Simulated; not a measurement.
# Run report: HfS2, geometry relaxation (part 1 of 2)

HfS2 (P-3m1, 3 atoms in the cell), computed with DFT PBE+D3(BJ), scalar-relativistic, plane waves, PAW, no spin polarisation.

The structure derives from a Materials Project entry. It belongs to a series of runs on one base structure; here: volume × 0.97, shape and atoms relaxed. Figures and captions count atoms from 1; the log counts them from 0 in places.

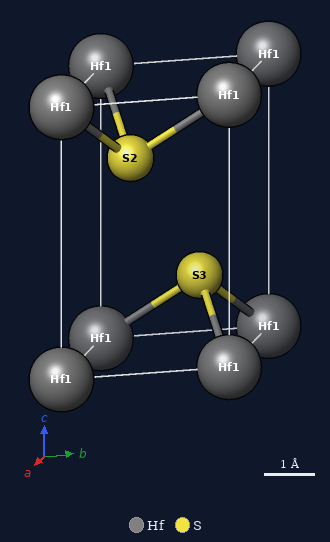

*The input geometry (ball-and-stick view of the cell of the calculation, seen slightly off an axis; atoms are numbered from 1 in the order of the input).*

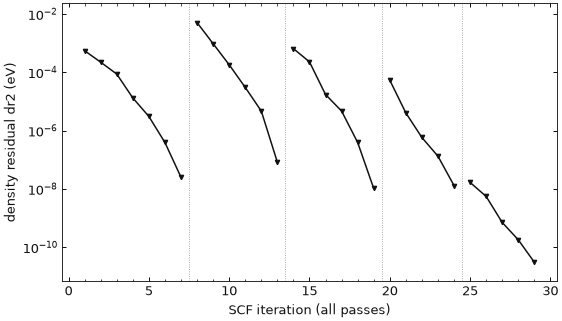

*Convergence of the self-consistent field: density residual dr2 against the SCF iteration. The dotted lines part the SCF passes of the relaxation: geometry steps, rejected trials and re-solves on a re-selected basis.*

The 5 passes take 5 to 7 iterations each, 29 in all.

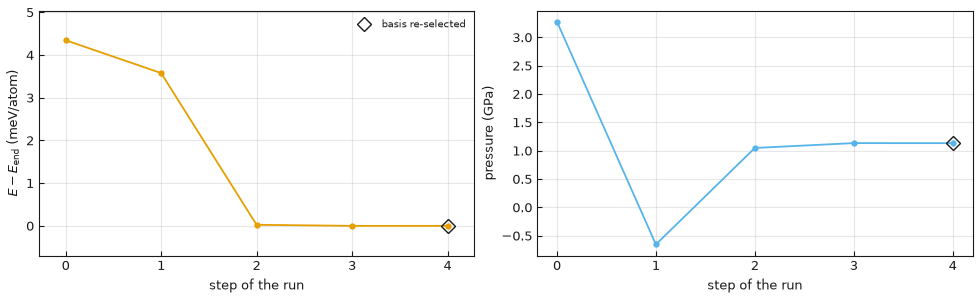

*Progress of the relaxation, step by step (the first geometry is step 0 here and step 1 in the log).*

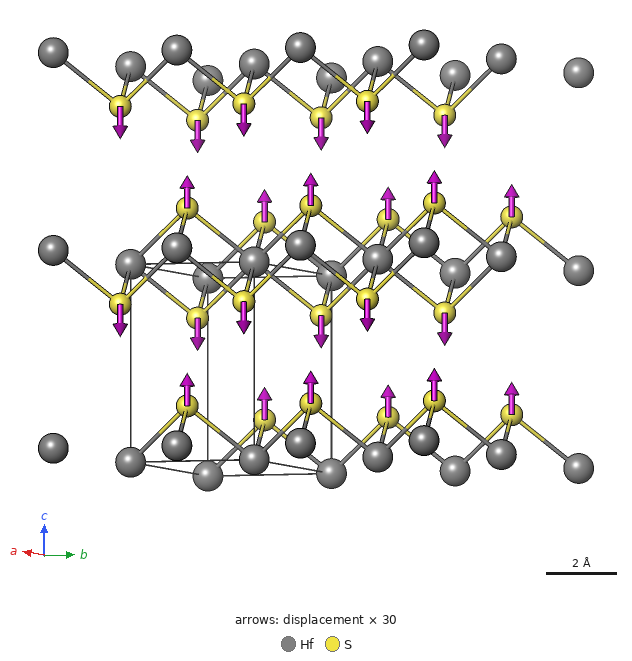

*The starting structure with the displacements (without the part carried along by the change of the cell) as pink arrows, magnified 30 times (ball-and-stick view of the cell of the calculation, repeated 2 × 3 × 2, seen at an oblique angle).*

Over 3 geometry steps the energy falls by 4.3 meV per atom. The largest force component goes from 0.38 to 0.0006 eV/Å. Pressure: 3.28 GPa at the start and 1.13 GPa at the end. The largest moves relative to the cell, 0.032 Å, are those of S2 and S3. Hf stays in place. The drawn cell changes at constant volume: a = b 3.569 → 3.586 Å (+0.5 %), c 5.712 → 5.659 Å (−0.9 %). Among the contacts that change: Hf1–S2 2.515 → 2.534 Å. The space group stays P-3m1 (No. 164). A last SCF at the same geometry on a re-selected plane-wave basis shifts the energy by next to nothing (0.0 meV per atom). (Atoms are counted from 1 in the order of the input.)

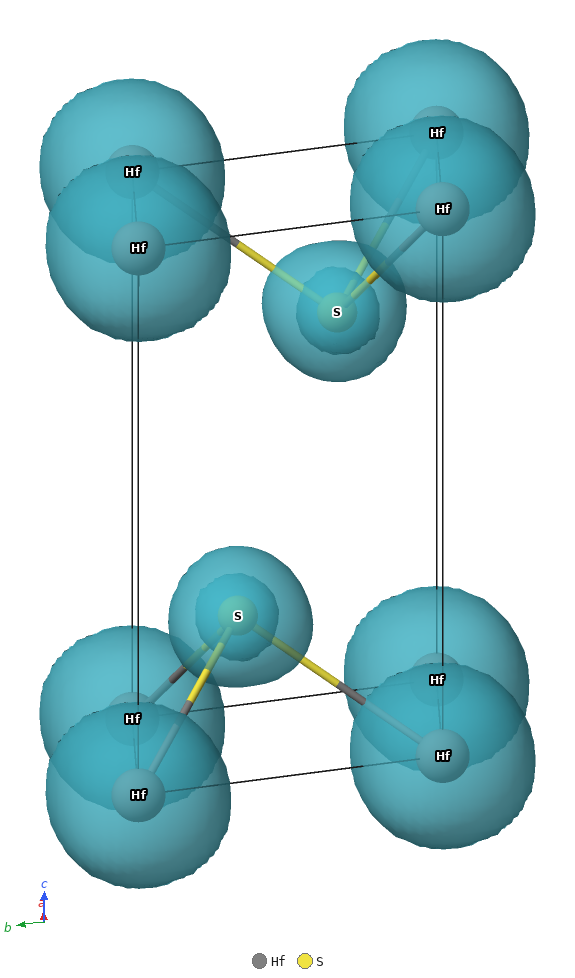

*Isosurface of the valence pseudo-density at 1 e/Å³ (cyan), seen at an oblique angle. Sticks mark near contacts. The outline is the cell set on symmetry axes.*

At this value the density breaks into separate islands; it holds about 65 % of the electrons treated as valence (semicore included). It is pinched off along the Hf–S (2.53 Å) contacts. On the grid the lowest density along these lines, outside the cores, is 0.47 e/Å³ (Hf–S, 2.53 Å). The plotted fields are those of the smooth pseudo-waves, so they aren't physical inside the PAW spheres.

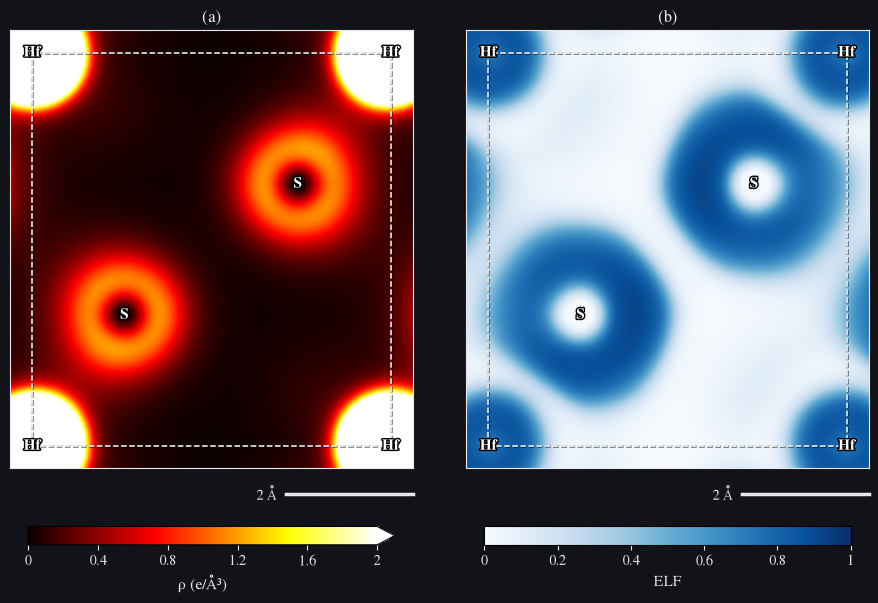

*(a) valence electron density; (b) electron localisation function on the (110) plane of the conventional cell.*

Atoms in the plane: Hf and S. Hf–S (2.53 Å): ρ at the midpoint is about 0.47 e/Å³; the ELF is about 0.40 at the midpoint. Away from the nuclei the density in this plane falls to 0.01 e/Å³ at its lowest. The strong features right at Hf lie inside the PAW spheres (semicore, d or f shells) and say nothing about bonding.

The input and output of the run follow.

### Input file
```yaml
crystal:
  lattice:
    - [3.5694374822, 0.0, 0.0]
    - [-1.7847187411, 3.0912235368, 0.0]
    - [0.0, 0.0, 5.7120969231]
  atoms:
    - { symbol: Hf, position: [0.0, 0.0, 0.0] }
    - { symbol: S, position: [0.6666666667, 0.3333333333, 0.7476059812] }
    - { symbol: S, position: [0.3333333333, 0.6666666667, 0.2523940188] }
basis:
  ecutwfc: 420
kpoints:
  mp_grid: { grid: [12, 12, 6] }
hamiltonian:
  xc: pbe
  dispersion: d3bj
scf:
  occupations: { method: gaussian, width: 0.02 }
output:
  forces: true
  stress: true
  eigenvalues: true
  write_density: true
  write_potential: true
  elf: true
  volumetric_format: npy
relax:
  adjacent_minimum: "off"
  f_tol: 0.01
  max_steps: 30
  cell: { stress_tol: 0.1, fix: [volume] }
```

Run as:
```bash
dft run input.yaml --threads 1 --pin off --max-ram 2560MiB --backend cpu --events-out ev --progress --plain --runs-dir out
```

### What the program printed
```
Engine: dft, aarch64-unknown-linux-gnu
Pseudopotentials: kind: paw
Pseudopotential: Hf, paw, valence charge 26, recommended cutoff 420 eV (normal), Hf.paw
Pseudopotential: S, paw, valence charge 6, recommended cutoff 420 eV (normal), S.paw
Functional definition: PBE
  parameter kappa = 0.804
  parameter beta = 0.06672455060314922
  exchange = pbe_x(kappa = kappa, mu = beta*pi^2/3)
  correlation = pbe_c(beta = beta)
Crystal: 3 atoms, lattice volume = 63.027 Å³
Basis set: ecut = 420 eV, 1225 PW (Γ), exchange–correlation on 48×48×80 points (8 copies of the dense FFT grid, shifted against one another)
Bands: 23, of which v1, the nominal top of the filled ones, is band 19 counted from 1 (18 counted from 0)
Symmetry: 12 space group operations
Space group: P-3m1 (ITA 164), of the structure as read, at distance tolerance 4.0e-5 Å
k-points: 100 of 864
Non-local potential: Hf, projectors of the file, l = 0: 3, l = 1: 2, l = 2: 2, l = 3: 3
Non-local potential: S, projectors of the file, l = 0: 2, l = 1: 2, l = 2: 2
PAW form: soft (Blöchl's): semilocal exchange-correlation on the pseudo side does not see the compensation charge
PAW one-centre angular grid: Hf, 590 points (default); XC on 64 Gauss nodes
PAW one-centre angular grid: S, 110 points (default); XC on 64 Gauss nodes
Initial density: superposition of atomic densities (neutral atoms: chi_scale 0, normalization atom), corrected by the library's trained network
Initial wavefunctions: pseudopotential atomic-orbital guess
Functional: x = pbe(κ = 0.804, μ = 0.2195149727645171), c = pbe(β = 0.06672455060314922)
SCF iter   1: F=—  HF=-17531.145092 eV  |F-HF|=—  |Δ(HF+E_count)|=         —  Δρ=1.41e-3  dr2=5.58e-4  ethr=1.77e-3  ⟨swp⟩=6.0  Hψ=9937  notcnv=0
preconditioner: auto → Resta (q_TF=auto, 2.508 Å⁻¹)  ε∞=5.7  [insulator: Δε(μ)=0.807 eV  Ē_g=11.811 eV  σ=0.020 eV  W_gap=1.00  n_scr=22 (ndim 8)  ℏωp=25.6 eV  f_vac=0.038  D(μ)=0.00/eV (n_scr^D=0)  ε∞_Penn≈5.7]
SCF iter   2: F=—  HF=-17531.144518 eV  |F-HF|=—  |Δ(HF+E_count)|=   5.74e-4  Δρ=8.65e-4  dr2=2.25e-4  ethr=1.47e-6  ⟨swp⟩=2.8  Hψ=5380  notcnv=0
SCF iter   3: F=—  HF=-17531.144858 eV  |F-HF|=—  |Δ(HF+E_count)|=   3.40e-4  Δρ=2.08e-4  dr2=8.82e-5  ethr=5.93e-7  ⟨swp⟩=2.0  Hψ=3718  notcnv=0
SCF iter   4: F=—  HF=-17531.144923 eV  |F-HF|=—  |Δ(HF+E_count)|=   6.50e-5  Δρ=8.46e-5  dr2=1.34e-5  ethr=2.32e-7  ⟨swp⟩=2.5  Hψ=3479  notcnv=0
SCF iter   5: F=—  HF=-17531.144925 eV  |F-HF|=—  |Δ(HF+E_count)|=   1.83e-6  Δρ=4.52e-5  dr2=3.10e-6  ethr=3.52e-8  ⟨swp⟩=2.0  Hψ=3677  notcnv=0
SCF iter   6: F=—  HF=-17531.144926 eV  |F-HF|=—  |Δ(HF+E_count)|=   8.30e-7  Δρ=1.88e-5  dr2=3.96e-7  ethr=8.15e-9  ⟨swp⟩=2.0  Hψ=3741  notcnv=0
SCF iter   7: F=-17531.144926 eV  HF=-17531.144926 eV  |F-HF|=3.57e-8  |Δ(HF+E_count)|=   1.57e-7  Δρ=5.08e-6  dr2=2.55e-8  ethr=2.63e-10  ⟨swp⟩=8.9  Hψ=16349  notcnv=0
SCF 1 converged in 7 iterations: F = -17531.144926 eV  dr2 = 2.55e-8
  greatest PAW one-centre occupation: 0.999 electrons in one spin orbital (limit 2), on the Hf atom at site 0 (counted from 0), in its partial waves of l = 0
relax step   1: F+E_penalty+E_count = -17531.14492623 eV  Δ(F+E_penalty+E_count) = +0.000e0 eV  max|allowed force component| = 3.831e-1 eV/Å  Δτ_max = 0.0000 Å  P = +3.277 GPa  Ω = 63.027 Å³  fix = [volume]  reactions: volume +3.277 GPa  (7 SCF iters, dr2 threshold 1.00e-7 eV, accepted)
Basis set: ecut = 420 eV, 1231 PW (Γ), exchange–correlation on 48×48×80 points (8 copies of the dense FFT grid, shifted against one another)
Initial density: handed on by an earlier stage of this run
Initial wavefunctions: those handed on with the density
iter 1 solved again at ethr=1.35e-5 eV; its pass at ethr=3.10e-3 eV (dr2=5.15e-3 eV) is discarded
SCF iter   1: F=—  HF=-17531.148419 eV  |F-HF|=—  |Δ(HF+E_count)|=         —  Δρ=2.46e-3  dr2=5.14e-3  ethr=1.35e-5  ⟨swp⟩=1.5  Hψ=13603  notcnv=0
preconditioner: auto → Resta (q_TF=auto, 2.508 Å⁻¹)  ε∞=5.8  [insulator: Δε(μ)=0.605 eV  Ē_g=11.753 eV  σ=0.020 eV  W_gap=1.00  n_scr=22 (ndim 8)  ℏωp=25.6 eV  f_vac=0.025  D(μ)=0.00/eV (n_scr^D=0)  ε∞_Penn≈5.8]
SCF iter   2: F=—  HF=-17531.147542 eV  |F-HF|=—  |Δ(HF+E_count)|=   8.76e-4  Δρ=1.25e-3  dr2=9.74e-4  ethr=1.35e-5  ⟨swp⟩=2.1  Hψ=2816  notcnv=0
SCF iter   3: F=—  HF=-17531.147383 eV  |F-HF|=—  |Δ(HF+E_count)|=   1.60e-4  Δρ=4.68e-4  dr2=1.84e-4  ethr=2.56e-6  ⟨swp⟩=2.4  Hψ=4168  notcnv=0
SCF iter   4: F=—  HF=-17531.147228 eV  |F-HF|=—  |Δ(HF+E_count)|=   1.55e-4  Δρ=1.84e-4  dr2=3.08e-5  ethr=4.83e-7  ⟨swp⟩=2.0  Hψ=4053  notcnv=0
SCF iter   5: F=—  HF=-17531.147228 eV  |F-HF|=—  |Δ(HF+E_count)|=   4.24e-7  Δρ=7.49e-5  dr2=4.75e-6  ethr=8.09e-8  ⟨swp⟩=2.1  Hψ=3552  notcnv=0
SCF iter   6: F=-17531.147231 eV  HF=-17531.147230 eV  |F-HF|=9.50e-8  |Δ(HF+E_count)|=   2.04e-6  Δρ=1.13e-5  dr2=8.39e-8  ethr=7.89e-10  ⟨swp⟩=7.1  Hψ=17354  notcnv=0
SCF 2 converged in 6 iterations: F = -17531.147231 eV  dr2 = 8.39e-8
relax step   2: F+E_penalty+E_count = -17531.14723053 eV  Δ(F+E_penalty+E_count) = -2.304e-3 eV  max|allowed force component| = 3.747e-1 eV/Å  Δτ_max = 0.0620 Å  P = -0.653 GPa  Ω = 63.027 Å³  fix = [volume]  reactions: volume -0.653 GPa  (6 SCF iters, dr2 threshold 3.00e-7 eV, accepted)
iter 1 solved again at ethr=1.48e-6 eV; its pass at ethr=3.10e-3 eV (dr2=5.63e-4 eV) is discarded
```

A run of the PBE+D3(BJ) fixed-volume relaxation behind this (3 atoms in its input) needed 23 s of wall time on one thread of Arm Neoverse V2. The host was shared, and the program was a development build.
